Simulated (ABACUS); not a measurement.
**Energy of GdRh along an even scaling of the cell**

System: GdRh (Pm-3m, 2 atoms in the cell).
Method: Kohn-Sham DFT of a periodic cell, PBE, PseudoDojo NC SR 0.4.1 PBE standard, lanthanides 3+ (f in core), spin-polarised (ABACUS 3.10.1).

The 7 runs differ only in the geometry, by an even scaling of the cell at fixed fractional positions. The structure derives from an entry of the Crystallography Open Database.

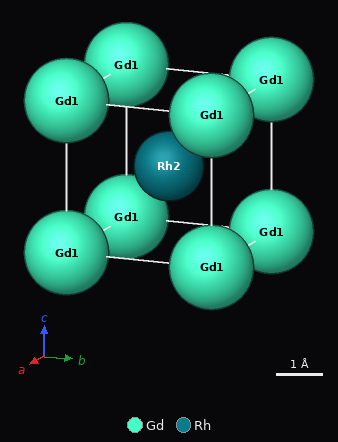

Figure 1. The structure of run 4 (spheres-only view of the cell of the calculation, seen slightly off an axis; atoms are numbered from 1 in the order of the input).

## Input file of run 4
```
INPUT_PARAMETERS
suffix              GdRh
calculation         scf
basis_type          pw
pseudo_dir          ./
symmetry            1
dft_functional      pbe
ecutwfc             89
pseudo_rcut         10
nspin               2
nbands              19
ks_solver           dav
smearing_method     fd
smearing_sigma      0.00367493
scf_thr             1e-08
scf_nmax            100
mixing_type         broyden
mixing_beta         0.4
cal_force           1
cal_stress          1
kpar                4
```

## File STRU of run 4
```
ATOMIC_SPECIES
Gd 157.2500 Gd.upf
Rh 102.9055 Rh.upf

LATTICE_CONSTANT
1.8897261246

LATTICE_VECTORS
3.4350000000 0.0000000000 0.0000000000
0.0000000000 3.4350000000 0.0000000000
0.0000000000 0.0000000000 3.4350000000

ATOMIC_POSITIONS
Direct

Gd
0.0
1
0.0000000000 0.0000000000 0.0000000000 1 1 1 mag 0

Rh
0.0
1
0.5000000000 0.5000000000 0.5000000000 1 1 1 mag 0.6
```

## File KPT of run 4
```
K_POINTS
0
Gamma
8 8 8 0 0 0
```

Command:
```bash
OMP_NUM_THREADS=1 mpirun -np 4 abacus > log
```

Run 5 differs from it as follows:
```diff
-3.4350000000 0.0000000000 0.0000000000
-0.0000000000 3.4350000000 0.0000000000
-0.0000000000 0.0000000000 3.4350000000
+3.4577490073 0.0000000000 0.0000000000
+0.0000000000 3.4577490073 0.0000000000
+0.0000000000 0.0000000000 3.4577490073
```

## Results, with one run withheld

| run | volume per atom (Å³) | free energy per atom, from the lowest run given (meV) | pressure (GPa) |
| --- | --- | --- | --- |
| 1 | 19.049 | 53.51 | 10.96 |
| 2 | 19.455 | 29.57 | 7.94 |
| 3 | 19.860 | 12.90 | 5.20 |
| 4 | 20.265 | 2.84 | 2.74 |
| 5 | 20.670 | ? | ? |
| 6 | 21.076 | 0.00 | −1.54 |
| 7 | 21.481 | 6.13 | −3.36 |

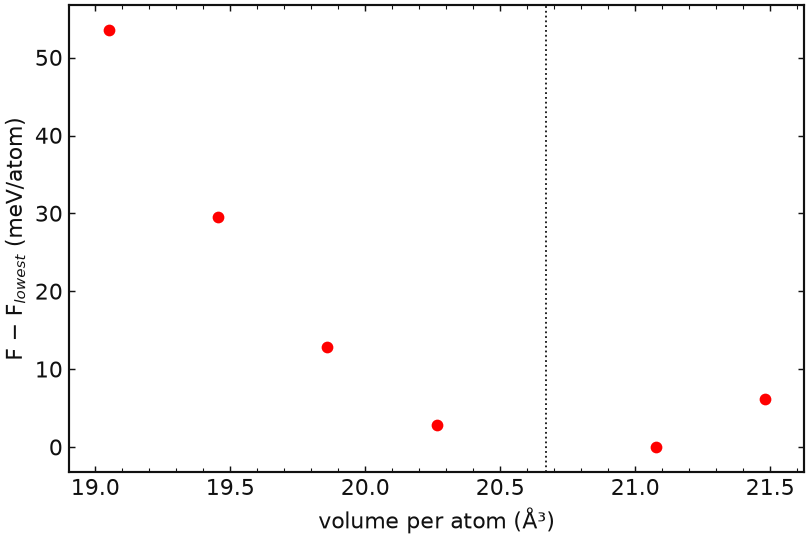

Figure 2. Free energy per atom of the runs given; the dotted line marks run 5.

What should run 5 give?

A cubic polynomial in V^(−2/3) (the Birch–Murnaghan form), fitted to the 6 runs given, misses them by at most 0.02 meV per atom. With x = V^(−2/3) − 0.13497 Å⁻², it reads F = 4.7109 + 4676.6 x + 8.8827e+05 x² + 2.2793e+05 x³ (meV per atom). At run 5 it gives −1.28 meV per atom, and the run itself gives −1.27. The slope of the fit gives a pressure −dF/dV of 0.53 GPa there, and the run prints 0.49 GPa. The fit has its minimum at 20.772 Å³ per atom, where V d²F/dV² gives 106 GPa: the bulk modulus at this level, since symmetry fixes the shape and the positions.

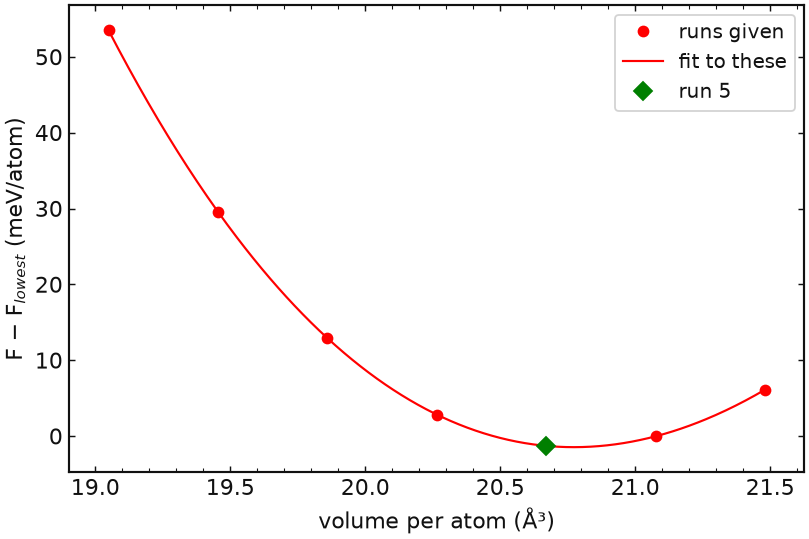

Figure 3. The fit and the withheld run.

## Some lines of the output (run 5)
```
[...]
 E_Fermi        1.1816069652         16.0765875239
 E_Fermi        1.1243925669         15.2981456990
 E_Fermi        1.1561507397         15.7302378074
 E_Fermi        1.1549453678         15.7138378803
 E_Fermi        1.1524370782         15.6797108505
 E_Fermi        1.1517259418         15.6700353428
 E_Fermi        1.1522993590         15.6778370847
 E_Fermi        1.1523477839         15.6784959390
 E_KS(sigma->0) -317.9055996848      -4325.3275818199
 E_Fermi        1.1523447737         15.6784549830
 final etot is -4325.3357408 eV
 EFERMI = 15.678454983 eV
 TOTAL-PRESSURE: 4.900941 KBAR
 !FINAL_ETOT_IS -4325.3357407591620358 eV
```

Notes: Points of doubt noted for this run: f electrons in core.

Run times: 7 timed runs behind this (PBE equation of state; inputs of 2 atoms) took 19 to 23 s of wall time each (median 22 s), on 4 MPI ranks of Intel Xeon Platinum 8488C (Sapphire Rapids). The hosts were shared with other jobs, which can slow a run.
